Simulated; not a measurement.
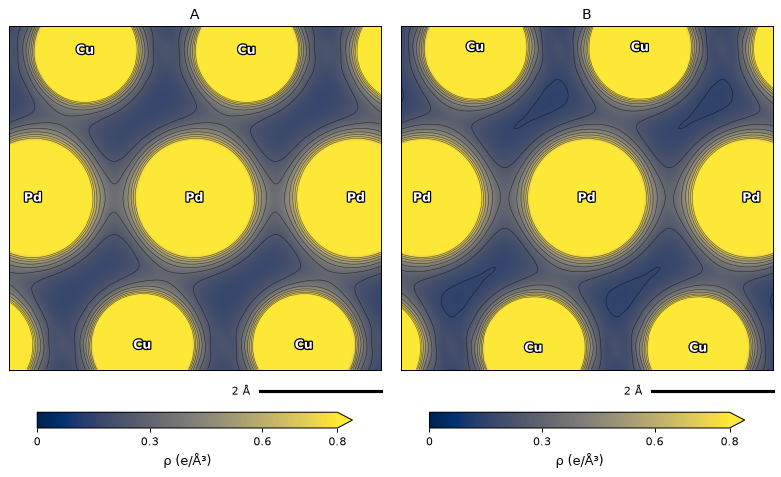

CuPd. The valence pseudo-density of two cells that differ in size, on the (011) plane of each (indices in the axes of the calculation cell), at one length scale and on one colour scale; one has 14.0 and the other 14.8 Å³ an atom.

These are results of Kohn-Sham DFT of a periodic cell, PBEsol, built-in PAW, not measurements.

Core electrons are frozen (PAW), and the valence fields are smoothed inside the atomic spheres.

The larger cell:

```xyz
2
Lattice="1.5471 -2.2401 0.0000 1.5471 2.2401 0.0000 0.0000 0.0000 4.2701" Properties=species:S:1:pos:R:3 pbc="T T T"
Pd    1.5471    0.0000    2.1351
Cu    0.0000    0.0000    0.0000
```

The smaller cell: a = 2.670 Å, b = 2.670 Å, c = 4.188 Å, α = 90.00°, β = 90.00°, γ = 110.74°.

Which is the denser cell? Describe the effect of the change.

Panel A is the smaller cell, by 6 % in volume. From the larger cell to the smaller, the shortest Cu–Cu contact goes from 2.72 to 2.67 Å, and the density at its midpoint from 0.22 to 0.23 e/Å³; Pd–Pd goes from 2.72 to 2.67 Å, and the density at its midpoint from 0.31 to 0.34 e/Å³; Cu–Pd goes from 2.64 to 2.59 Å, and the density at its midpoint from 0.29 to 0.32 e/Å³; the pressure goes from −15 to −8 GPa.

Timing: of two timed runs behind this (PBEsol single point; inputs of 2 atoms), the shorter needed 3.9 s of wall time and the longer 4 s, on one thread of Intel Xeon at 2.3 GHz. Launch command: `dft run input.yaml --threads 1 --pin off --max-ram 3584MiB --backend cpu --events-out ev --progress --plain --runs-dir out`. The hosts were shared, and the program was a development build.
